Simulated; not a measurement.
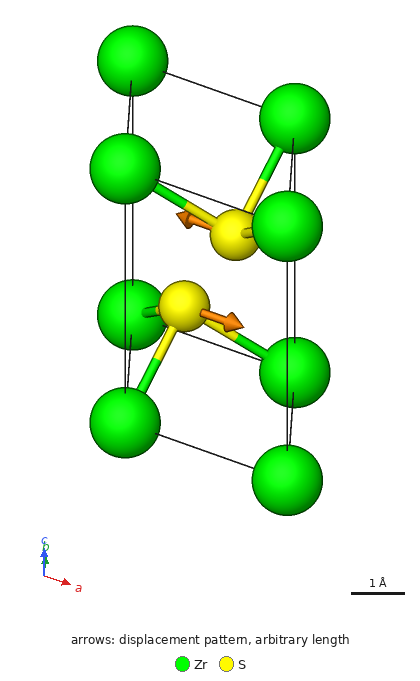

Lattice vibrations of a crystal of ZrS2 at 0.98 times its rest volume, space group P-3m1 (No. 164), at the zone centre. The optical levels lie at 161 (×2), 251 (×2), 315, 324 cm⁻¹. One mode is drawn. The orange arrows are the displacements of the atoms (eigenvector over the root of the mass), of arbitrary overall length and sign. The picture is a ball-and-stick view of the cell of the calculation, seen from a free direction.

These are results of DFT PBEsol, scalar-relativistic, plane waves, PAW, not measurements. (plane-wave cutoff 420 eV; k-point mesh 12 × 12 × 6; occupations fixed; no spin polarisation)

Frequencies are those without the non-analytic (LO–TO) term.

Question: Which of these frequencies is the drawn mode's?

Answer: The level at 251 cm⁻¹. This is the E_g mode (doubly degenerate; one member of the set is drawn), optical level 2 of 4, counted from below, Raman-active by symmetry. The Zr atoms stay at rest; atoms of one kind move against one another, with no net shift of their sublattice.

Limits of the set-up: without a dispersion correction the spacing of layers or molecules that only dispersion holds together is unreliable.

The PBEsol phonon run behind this took 1.8 min on one thread of AMD EPYC 9R45 (Zen 5), with a peak memory of 1.4 GiB. The command was `dft run input.yaml --threads 1 --pin off --max-ram 3072MiB --backend cpu --events-out ev --progress --plain --runs-dir out`. The host was shared, and the program was a development build.
